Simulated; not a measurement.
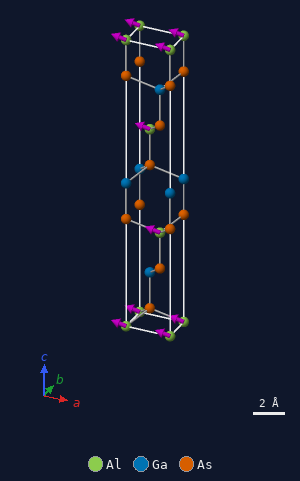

A scan of a crystal of AlGaAs₂ (R3m): Al1 (one in each cell of 4 atoms) is moved towards the nearest copy of atom 4 (As) at 2.453 Å, all else fixed. The picture shows the reference cell. The purple arrows give the direction of positive displacement. Style: ball-and-stick. Shown: the conventional cell (3 times the calculation's cell), slightly off an axis. Lengths and directions refer to the drawn axes.

These are results of DFT r2SCAN, scalar-relativistic, plane waves, PAW, not measurements. (plane-wave cutoff 500 eV; k-point mesh 12 × 12 × 12; occupations gaussian; smearing width 0.05 eV; no spin polarisation). Energies (free energies at the smearing named) are counted from the cell as listed in its source, which wasn't relaxed.

```
Al Ga As
1.0
     2.00566    1.15797    6.54588
    -2.00566    1.15797    6.54588
     0.00000   -2.31594    6.54588
Al Ga As
1 1 2
Direct
  0.99976 0.99976 0.99976
  0.50013 0.50013 0.50013
  0.12484 0.12484 0.12484
  0.62527 0.62527 0.62527
```

### Predict the energy profile (the displacement: −0.3000, −0.2250, −0.1500, −0.0750, 0.0000, 0.0750, 0.1500, 0.2250, 0.2625, 0.3000 Å).

```
displacement (Å)  ΔE (meV/cell)
         −0.3000            321
         −0.2250            196
         −0.1500             95
         −0.0750             26
          0.0000              0
          0.0750             29
          0.1500            127
          0.2250            309
          0.2625            437
          0.3000            594
```

The lowest computed point lies at the displacement 0.00 Å (0 meV/cell). The end points stand at 321 meV/cell (−0.30 Å) and 594 meV/cell (0.30 Å). The curvature at zero is about 9.9 eV/Å². The well is lopsided: at ±0.3000 Å the energy is 1.9 times higher on the positive side. At the highest point the shortest interatomic distance is 2.15 Å, against 2.45 Å in the reference. The distortion takes the space group from R3m to Cm.

Cost: 10 of the runs behind this (r2SCAN single point; inputs of 4 atoms) took 2 to 6.5 min of wall time each (median 2 min), on 1 to 2 threads of AMD EPYC (Zen 3) or Arm Neoverse V1. Launch command of the longest: `dft run input.yaml --threads 1 --pin off --max-ram 2560MiB --backend cpu --events-out ev --progress --plain --runs-dir out`. The hosts were shared, and the program was a development build.
